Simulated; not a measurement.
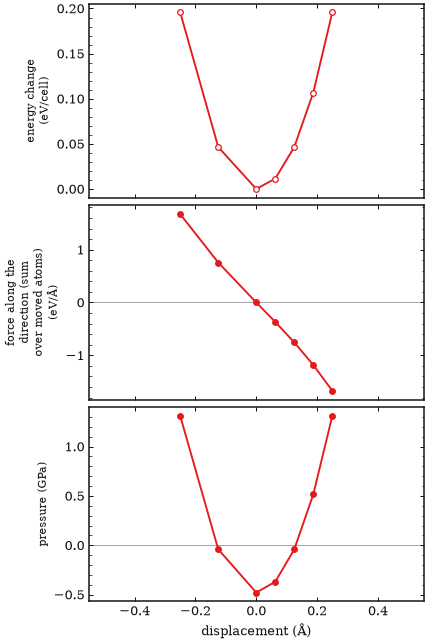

The plot gives the computed energy change, force along the direction (sum over moved atoms) and pressure against displacement for YTe, space group Fm-3m (No. 225).

Structure:
```yaml
crystal:
  lattice:
    - [0.00000, 3.04750, 3.04750]
    - [3.04750, 0.00000, 3.04750]
    - [3.04750, 3.04750, 0.00000]
  atoms:
    - { symbol: Y, position: [0.00000, 0.00000, 0.00000] }
    - { symbol: Te, position: [0.50000, 0.50000, 0.50000] }
```

Method: all atoms of one element of a crystal moved along a line, all else fixed, by plane-wave density functional theory with PAW datasets, free energies less that of the undisturbed cell, pressure positive in compression; scalar-relativistic. Level: PBEsol, no spin polarisation.

```
       setting                              value
   wave cutoff                             420 eV
        k mesh                           14×14×14
   occupations                           Gaussian
smearing width                            0.15 eV
       k shift             (0, 0, 0) (mesh steps)
         start                           as given
 moved element                                 Te
     direction  (0, 0, 1) (Cartesian unit vector)
```

The points at displacement −0.375, −0.125, 0.25 and 0.5 follow from computed ones by symmetry.

The points at displacement −0.5000 Å, −0.3750 Å, 0.3125 Å, 0.3750 Å, 0.4375 Å and 0.5000 Å are left out of the plot. What values does the calculation give there?

| displacement (Å) | energy change (eV/cell) | force along the direction (sum over moved atoms) (eV/Å) | pressure (GPa) |
| --- | --- | --- | --- |
| −0.5000 | 0.9523 | 4.75 | 7.403 |
| −0.3750 | 0.4789 | 2.94 | 3.706 |
| 0.3125 | 0.3176 | −2.25 | 2.363 |
| 0.3750 | 0.4789 | −2.94 | 3.706 |
| 0.4375 | 0.6875 | −3.76 | 5.375 |
| 0.5000 | 0.9523 | −4.75 | 7.403 |

Keep in mind: reference crystal is not relaxed.

Timing: 9 of the runs behind this (PBEsol single point; inputs of 2 atoms) took 5.9 to 24 s of wall time each (median 17 s), on one thread of Arm Neoverse V2. Launch command: `dft run input.yaml --threads 1 --pin off --max-ram 2560MiB --backend cpu --events-out ev --progress --plain --runs-dir out`. The hosts were shared with other jobs. The program was a development build.
